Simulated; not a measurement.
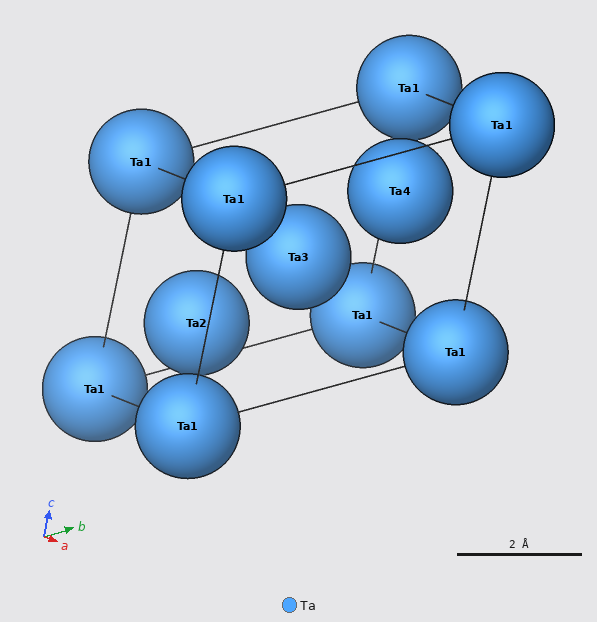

Figure 1. The structure as given in the input (spheres-only view of the cell of the calculation, seen slightly off an axis; atoms are numbered from 1 in the order of the input). An atom can appear more than once, as a periodic image.

# From Ta to Ta$_{3}$Mo

System: Ta (4 atoms in the cell).
Method of run 1: DFT PBEsol, scalar-relativistic, plane waves, PAW, no spin polarisation.
System of run 2: Ta$_{3}$Mo (4 atoms in the cell).

On run 1: The structure derives from a Materials Project entry. On run 2: The structure derives from a Materials Project entry. It belongs to a series of runs on one base structure; here: 3 of 4 Mo sites taken by Ta, cell and atoms relaxed. Text and figures count atoms from 1; the logs count them from 0 in places.

Input file, run 1:
```yaml
crystal:
  lattice:
    - [0.0, -3.2806787665, 3.2806787665]
    - [3.2806787665, -3.2806787665, 0.0]
    - [3.2806787665, 0.0, 3.2806787665]
  atoms:
    - { symbol: Ta, position: [0.0, 0.0, 0.0] }
    - { symbol: Ta, position: [0.25, 0.25, 0.25] }
    - { symbol: Ta, position: [0.5, 0.5, 0.5] }
    - { symbol: Ta, position: [0.75, 0.75, 0.75] }
basis:
  ecutwfc: 420
kpoints:
  mp_grid: { grid: [12, 12, 12] }
hamiltonian:
  xc: pbesol
scf:
  occupations: { method: gaussian, width: 0.1 }
output:
  forces: true
  stress: true
  eigenvalues: true
relax:
  adjacent_minimum: "off"
  f_tol: 0.015
  max_steps: 60
  cell: { stress_tol: 0.15 }
```

Command:
```bash
dft run input.yaml --threads 1 --pin off --max-ram 2560MiB --backend cpu --events-out ev --progress --plain --runs-dir out
```

Hardware: 1 thread of Intel Xeon @ 2.50GHz (Skylake/Cascade Lake), 189 GiB of memory available, shared host.

Output, shortened to warnings, some set-up lines, iterations and results (run 1):
```
Basis set: ecut = 420 eV, 1411 PW (Γ), exchange–correlation on 64×64×64 points (8 copies of the dense FFT grid, shifted against one another)
Symmetry: 192 space group operations
k-points: 72 of 1728
Initial density: superposition of atomic densities (neutral atoms: chi_scale 0, normalization atom), corrected by the library's trained network
[...]
SCF iter   1: F=—  HF=-39226.005839 eV  |F-HF|=—  |Δ(HF+E_count)|=         —  Δρ=2.17e-3  dr2=8.39e-4  ethr=1.77e-3  ⟨swp⟩=4.5  Hψ=9000  notcnv=0
SCF iter   2: F=—  HF=-39226.005418 eV  |F-HF|=—  |Δ(HF+E_count)|=   4.20e-4  Δρ=1.20e-3  dr2=2.95e-4  ethr=1.61e-6  ⟨swp⟩=2.0  Hψ=4671  notcnv=0
SCF iter   3: F=—  HF=-39226.005599 eV  |F-HF|=—  |Δ(HF+E_count)|=   1.81e-4  Δρ=1.35e-4  dr2=4.88e-6  ethr=5.68e-7  ⟨swp⟩=1.0  Hψ=2242  notcnv=0
SCF iter   4: F=—  HF=-39226.005585 eV  |F-HF|=—  |Δ(HF+E_count)|=   1.41e-5  Δρ=4.53e-5  dr2=2.94e-7  ethr=9.39e-9  ⟨swp⟩=2.2  Hψ=2824  notcnv=0
SCF iter   5: F=-39226.005585 eV  HF=-39226.005585 eV  |F-HF|=1.14e-9  |Δ(HF+E_count)|=   1.55e-7  Δρ=3.33e-6  dr2=3.87e-9  ethr=5.65e-10  ⟨swp⟩=2.1  Hψ=3766  notcnv=0
SCF iter   6: F=-39226.005585 eV  HF=-39226.005585 eV  |F-HF|=1.53e-10  |Δ(HF+E_count)|=  4.29e-10  Δρ=1.23e-6  dr2=4.30e-10  ethr=7.45e-12  ⟨swp⟩=4.0  Hψ=7381  notcnv=0
SCF 1 converged in 6 iterations: F = -39226.005585 eV  dr2 = 4.30e-10
relax step   1: F+E_penalty+E_count = -39226.00558537 eV  Δ(F+E_penalty+E_count) = +0.000e0 eV  max|allowed force component| = 9.810e-27 eV/Å  Δτ_max = 0.0000 Å  P = +0.104 …
SCF iter   1: F=—  HF=-39226.005585 eV  |F-HF|=—  |Δ(HF+E_count)|=         —  Δρ=1.16e-6  dr2=3.99e-10  ethr=1.27e-8  ⟨swp⟩=3.4  Hψ=15668  notcnv=0
SCF iter   2: F=—  HF=-39226.005585 eV  |F-HF|=—  |Δ(HF+E_count)|=   1.15e-8  Δρ=7.25e-7  dr2=1.63e-10  ethr=1.00e-12  ⟨swp⟩=4.8  Hψ=11131  notcnv=0
SCF iter   3: F=-39226.005585 eV  HF=-39226.005585 eV  |F-HF|=2.18e-11  |Δ(HF+E_count)|=  5.09e-11  Δρ=1.46e-7  dr2=2.70e-12  ethr=1.00e-12  ⟨swp⟩=3.0  Hψ=7352  notcnv=0
SCF 2 converged in 3 iterations: F = -39226.005585 eV  dr2 = 2.70e-12
relax step   2: F+E_penalty+E_count = -39226.00558537 eV  Δ(F+E_penalty+E_count) = -8.004e-11 eV  max|allowed force component| = 1.828e-28 eV/Å  Δτ_max = 0.0000 Å  P = +0.104 …
basis re-selected at this cell: Δ(F+E_penalty+E_count) = -8.004e-11 eV, ΔP = -0.000 GPa vs the last step (what re-selecting the basis moved, of the pressure what is left beyond the Pulay correction that the steps carried, after the strain that the cell walked since its last selection, with what the …
SCF converged after 3 iterations
Free energy (F): -39226.005585 eV
Harris-Foulkes:  -39226.005585 eV  (|F-HF|=2.18e-11)
Internal energy: -39225.978447 eV  (E = F + TS)
E sigma→0 (E₀):  -39225.992016 eV
Entropy (-TS):   -0.027139 eV (-6.785 meV/atom)
Fermi energy:    18.881064 eV
--- Per-component energies (eV) ---
  E_band       = -398.163349
  E_kinetic    = 1466.982350
  E_local      = -2154.447738  (includes V_loc(G=0)·N_el)
  E_nonlocal   = 71.182771
  E_hartree    = 747.878662
  E_xc         = -868.682929
  E_vxc        = -816.230022  (∫ρ·V_xc dr)
  E_paw        = -33090.729535  (= ΣΔE_a)
  E_vpaw       = -461.408566  (= ΣTr[D̂ρ^β])
  E_aug_tail   = 0.000549  (compensation charges beyond the density's cutoff)
  E_ewald      = -5399.017162
  E_core_change = 0.854586  (= ΣΔE_core)
  E_smearing   = -0.027139  (= −TS)
  E_closure    = 0.000000  (closes the sum)
  Σ components = -39226.005585   (vs F -39226.005585, Δ=0.00e0)
--- Forces (eV/Å), atoms counted from 1 ---
  atom   1  Ta     0.00000000     0.00000000     0.00000000
  atom   2  Ta     0.00000000    -0.00000000    -0.00000000
  atom   3  Ta    -0.00000000    -0.00000000     0.00000000
  atom   4  Ta    -0.00000000    -0.00000000     0.00000000
  max |Σ_I F_I| component: 2.51e-28 eV/Å
--- Stress (GPa, compression-positive) ---
        0.103562      -0.000000       0.000000
       -0.000000       0.103562      -0.000000
       -0.000000      -0.000000       0.103562
  P = ⅓ Tr σ = 0.1036 GPa (1.036 kbar)
--- Relaxed structure (1 steps of the walk, 1 accepted, 1 SCFs on fresh bases) ---
  F+E_penalty+E_count = -39226.00558537 eV   max|allowed force component| = 1.828e-28 eV/Å   (the final SCF, on the basis selected at the relaxed cell)
  cell:  # Å, volume = 70.6189 Å³
    - [0.0, -3.2806787665, 3.2806787665]
    - [3.2806787665, -3.2806787665, 0.0]
    - [3.2806787665, 0.0, 3.2806787665]
  atoms:
    - { symbol: Ta, position: [0.0, 0.0, 0.0] }
    - { symbol: Ta, position: [0.25000000000000006, 0.25000000000000006, 0.25000000000000006] }
[...]
```

The input of run 2 differs as follows (lines with − go, lines with + come):
```diff
-    - [0.0, -3.2806787665, 3.2806787665]
-    - [3.2806787665, -3.2806787665, 0.0]
-    - [3.2806787665, 0.0, 3.2806787665]
+    - [0.0, -3.2428440665, 3.2428440665]
+    - [3.2428440665, -3.2428440665, 0.0]
+    - [3.2428440665, 0.0, 3.2428440665]
-    - { symbol: Ta, position: [0.5, 0.5, 0.5] }
+    - { symbol: Mo, position: [0.5, 0.5, 0.5] }
```

What does this change do to the results?

The total energies belong to different systems, so their difference says nothing on which is more stable or more accurate. The volume per atom goes from 17.65 to 16.96 Å³. The SCF takes 25 iterations over all geometry steps against 9. On the same kind of shared host run 2 took about 2.2 times as long.

Output, shortened to warnings, some set-up lines, iterations and results (run 2):
```
Basis set: ecut = 420 eV, 1363 PW (Γ), exchange–correlation on 64×64×64 points (8 copies of the dense FFT grid, shifted against one another)
Symmetry: 48 space group operations
k-points: 72 of 1728
Initial density: superposition of atomic densities (neutral atoms: chi_scale 0, normalization atom), corrected by the library's trained network
[...]
SCF iter   1: F=—  HF=-34317.258125 eV  |F-HF|=—  |Δ(HF+E_count)|=         —  Δρ=6.21e-3  dr2=4.76e-2  ethr=1.77e-3  ⟨swp⟩=4.4  Hψ=9109  notcnv=0
SCF iter   2: F=—  HF=-34317.252694 eV  |F-HF|=—  |Δ(HF+E_count)|=   5.43e-3  Δρ=2.88e-3  dr2=9.54e-3  ethr=8.98e-5  ⟨swp⟩=1.0  Hψ=2880  notcnv=0
SCF iter   3: F=—  HF=-34317.251465 eV  |F-HF|=—  |Δ(HF+E_count)|=   1.23e-3  Δρ=4.02e-4  dr2=8.05e-5  ethr=1.80e-5  ⟨swp⟩=2.0  Hψ=2765  notcnv=0
SCF iter   4: F=—  HF=-34317.251459 eV  |F-HF|=—  |Δ(HF+E_count)|=   5.95e-6  Δρ=5.56e-5  dr2=1.97e-6  ethr=1.52e-7  ⟨swp⟩=2.0  Hψ=2956  notcnv=0
SCF iter   5: F=-34317.251458 eV  HF=-34317.251458 eV  |F-HF|=2.85e-8  |Δ(HF+E_count)|=   3.26e-7  Δρ=7.23e-6  dr2=4.04e-8  ethr=3.72e-9  ⟨swp⟩=2.0  Hψ=2973  notcnv=0
[... 23 lines ...]
SCF iter   5: F=-34317.252928 eV  HF=-34317.252928 eV  |F-HF|=7.28e-12  |Δ(HF+E_count)|=  7.28e-12  Δρ=5.23e-9  dr2=1.50e-14  ethr=1.00e-12  ⟨swp⟩=1.0  Hψ=2304  notcnv=0
SCF iter   6: F=-34317.252928 eV  HF=-34317.252928 eV  |F-HF|=1.46e-11  |Δ(HF+E_count)|=  1.46e-11  Δρ=9.39e-10  dr2=5.46e-16  ethr=1.00e-12  ⟨swp⟩=1.0  Hψ=2304  notcnv=0
SCF iter   7: F=-34317.252928 eV  HF=-34317.252928 eV  |F-HF|=0.00e0  |Δ(HF+E_count)|=  7.28e-12  Δρ=1.82e-10  dr2=2.87e-17  ethr=1.00e-12  ⟨swp⟩=1.0  Hψ=4896  notcnv=0
SCF 4 converged in 7 iterations: F = -34317.252928 eV  dr2 = 2.87e-17
relax step   4: F+E_penalty+E_count = -34317.25292833 eV  Δ(F+E_penalty+E_count) = +1.063e-4 eV  max|allowed force component| = 4.626e-18 eV/Å  Δτ_max = 0.0000 Å  P = -0.031 …
basis re-selected at this cell: Δ(F+E_penalty+E_count) = +1.063e-4 eV, ΔP = -0.002 GPa vs the last step (what re-selecting the basis moved, of the pressure what is left beyond the Pulay correction that the steps carried, after the strain that the cell walked since its last selection, with what the …
SCF converged after 7 iterations
Free energy (F): -34317.252928 eV
Harris-Foulkes:  -34317.252928 eV  (|F-HF|=0.00e0)
Internal energy: -34317.229786 eV  (E = F + TS)
E sigma→0 (E₀):  -34317.241357 eV
Entropy (-TS):   -0.023143 eV (-5.786 meV/atom)
Fermi energy:    19.464561 eV
--- Per-component energies (eV) ---
  E_band       = -343.879809
  E_kinetic    = 1542.517327
  E_local      = -2398.236286  (includes V_loc(G=0)·N_el)
  E_nonlocal   = 198.735243
  E_hartree    = 823.052505
  E_xc         = -834.495094
  E_vxc        = -841.403214  (∫ρ·V_xc dr)
  E_paw        = -27962.181762  (= ΣΔE_a)
  E_vpaw       = -491.598351  (= ΣTr[D̂ρ^β])
  E_aug_tail   = 0.000460  (compensation charges beyond the density's cutoff)
  E_ewald      = -5687.472419
  E_core_change = 0.850239  (= ΣΔE_core)
  E_smearing   = -0.023143  (= −TS)
  E_closure    = 0.000000  (closes the sum)
  Σ components = -34317.252928   (vs F -34317.252928, Δ=0.00e0)
--- Forces (eV/Å), atoms counted from 1 ---
  atom   1  Ta    -0.00000000    -0.00000000     0.00000000
  atom   2  Ta     0.00000000     0.00000000     0.00000000
  atom   3  Mo     0.00000000    -0.00000000     0.00000000
  atom   4  Ta    -0.00000000    -0.00000000    -0.00000000
  max |Σ_I F_I| component: 4.63e-18 eV/Å
--- Stress (GPa, compression-positive) ---
       -0.031093       0.000000       0.000000
        0.000000      -0.031093      -0.000000
        0.000000      -0.000000      -0.031093
  P = ⅓ Tr σ = -0.0311 GPa (-0.311 kbar)
--- Relaxed structure (3 steps of the walk, 2 accepted, 1 SCFs on fresh bases) ---
  F+E_penalty+E_count = -34317.25292833 eV   max|allowed force component| = 4.626e-18 eV/Å   (the final SCF, on the basis selected at the relaxed cell)
  cell:  # Å, volume = 67.8340 Å³
    - [2.7069163924757825e-35, -3.2369728470133996, 3.2369728470133996]
    - [3.2369728470133996, -3.2369728470133996, -1.2738430082238976e-35]
    - [3.2369728470133996, -8.757670681539295e-36, 3.2369728470133996]
  atoms:
[...]
```

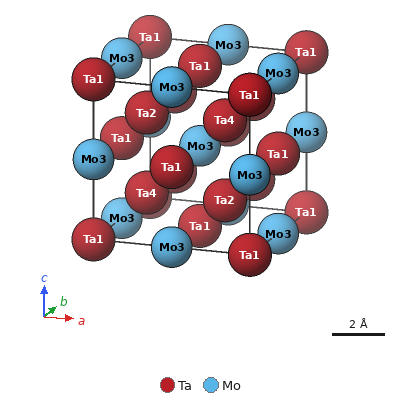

Figure 2. The input structure of run 2 (spheres-only view of the cell 4 times as large as that of the calculation, set on its symmetry axes, seen slightly off an axis; atoms are numbered from 1 in the order of the input). An atom can appear more than once, as a periodic image.

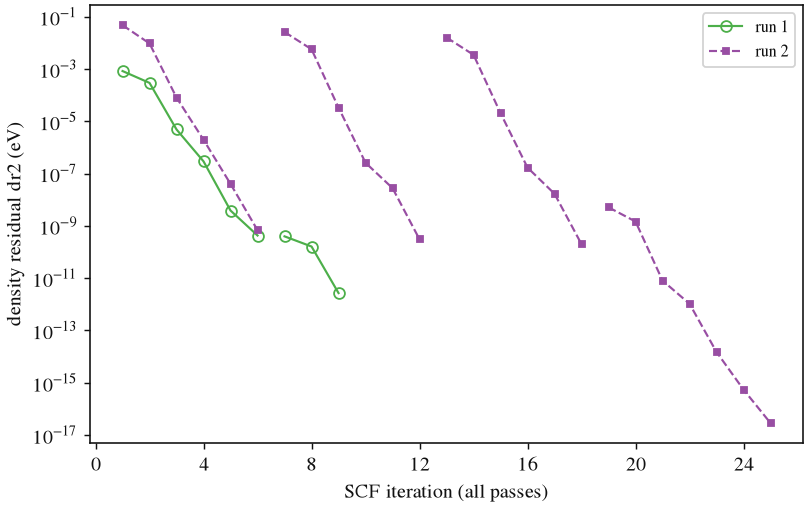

Figure 3. Convergence of the two runs: density residual dr2 against the SCF iteration. A break in a curve parts two SCF passes. Run 1 takes 9 iterations in all, and run 2 takes 25.

The two runs side by side:

| quantity | run 1 | run 2 |
| --- | --- | --- |
| outcome | converged | converged |
| free energy per atom (eV) | −9806.5014 | −8579.3132 |
| energy per atom, smearing taken to zero (eV) | −9806.4980 | −8579.3103 |
| gap on the mesh (eV) | 0.00 | 0.00 |
| pressure (GPa) | 0.10 | −0.03 |
| volume per atom (Å³) | 17.65 | 16.96 |
| largest force (eV/Å) | 0.000 | 0.000 |
| SCF iterations | 9 | 25 |
| irreducible k-points | 72 | 72 |
| wall time (shared host) | 30 s | 67 s |

For both runs: Spin–orbit coupling is left out, which matters for Ta.
